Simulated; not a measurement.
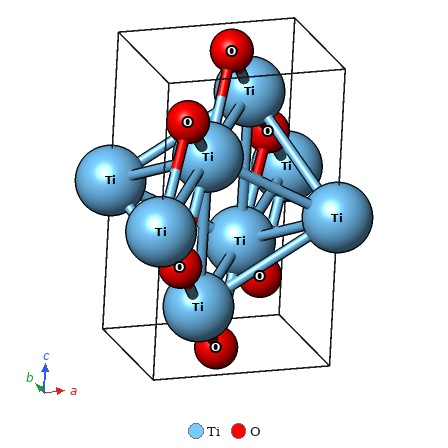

System: a slab cut from TiO (slab content Ti₁₇O₁₇), space group C2/m (No. 12). The picture shows the bulk cell.

Structure:
```xyz
10
Lattice="4.6634 -2.0829 0.0082 4.6634 2.0829 0.0082 -1.7512 0.0000 5.5751" Properties=species:S:1:pos:R:3 pbc="T T T"
Ti   -0.8756    0.0000    2.7875
Ti    2.8471    0.0000    0.9717
Ti    4.7285    0.0000    4.6198
Ti    2.0920    0.0000    3.7678
Ti    5.4836    0.0000    1.8237
O     0.9960    0.0000    1.9212
O     6.5796    0.0000    3.6703
O     0.1546    0.0000    4.6385
O     7.4210    0.0000    0.9530
O     4.6634    0.0000    0.0082
```

How it was computed, with an electronic-structure code: spacing and rumpling of the atomic planes of a slab cut from the relaxed bulk cell along the Miller plane (conventional indices), bottom to top, after all atoms relax, plane waves with PAW datasets, Γ-centred k mesh. Level: PBE, no spin polarisation.

- space group in which the indices count: 12
- Miller index h: 1
- Miller index k: 1
- Miller index l: 1
- top plane: TiO
- bottom plane: TiO
- planes: 7
- surface cell: (1, 1)
- slab thickness as cut: 9.02 Å
- vacuum: 15 Å
- surface area: 36.65 Å²
- surface a: 5.107 Å
- surface b: 7.177 Å
- surface angle: 90.9 °
- slab atoms: 34
- wave cutoff: 420 eV
- k mesh: 7×5×1
- occupations: Gaussian
- smearing width: 0.1 eV
- boundary: dipole corrected

Predict the spacing change of each pair of planes. The cases: 1–2; 2–3; 3–4; 4–5; 5–6; 6–7.

The least value, −0.143 Å, is that of 1–2 and 6–7, and the largest, 0.004 Å, that of 2–3 and 5–6. In rising order: 1–2 (−0.143), 6–7 (−0.143), 3–4 (0.003), 4–5 (0.003), 2–3 (0.004), 5–6 (0.004), in Å. The spacing to next, in Å, is 1.335 for 1–2, 1.483 for 2–3, 1.481 for 3–4, 1.481 for 4–5, 1.483 for 5–6 and 1.335 for 6–7. The content of the two planes is Ti2O2 and Ti3O3 for 1–2, Ti3O3 and Ti2O2 for 2–3, Ti2O2 and Ti3O3 for 3–4, Ti3O3 and Ti2O2 for 4–5, Ti2O2 and Ti3O3 for 5–6 and Ti3O3 and Ti2O2 for 6–7.

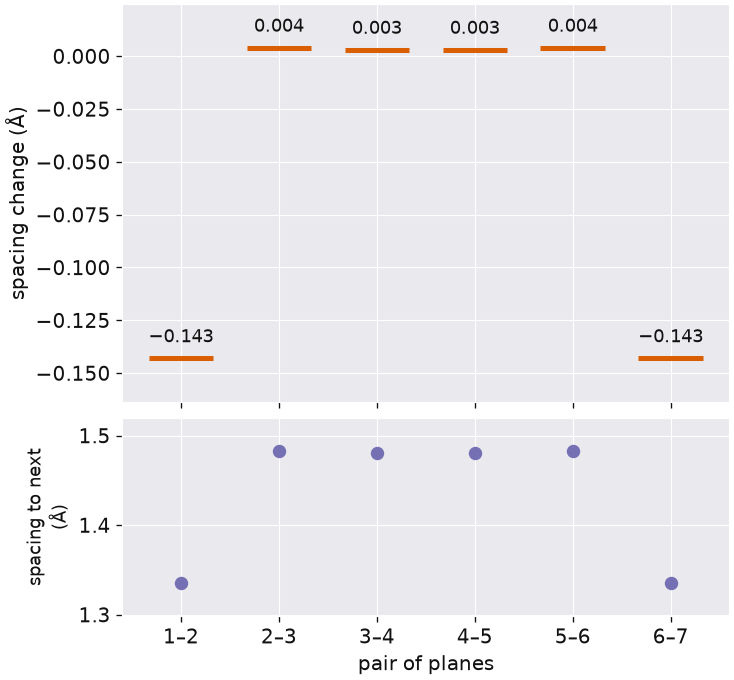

Limits of the calculation: k mesh lowers the symmetry; no spin polarisation, a magnetic state may lie lower; xc potential rough in thin density.

Wall-clock times: PBE cell relaxation (10 atoms), 1.7 min on 2 threads of Intel Xeon Platinum 8488C (Sapphire Rapids); PBE single point (2 runs, 10 to 34 atoms), 19 s to 3.2 min each on 4 threads of Arm Neoverse V2; PBE relaxation (34 atoms), 20 min on 4 threads of Arm Neoverse V2. Launch command of the longest: `dft run input.yaml --threads 4 --pin off --max-ram 10240MiB --backend cpu --events-out ev --progress --plain --runs-dir out`. This isn't a like-for-like benchmark. The hosts were shared, so the times are rough. The program was a development build.
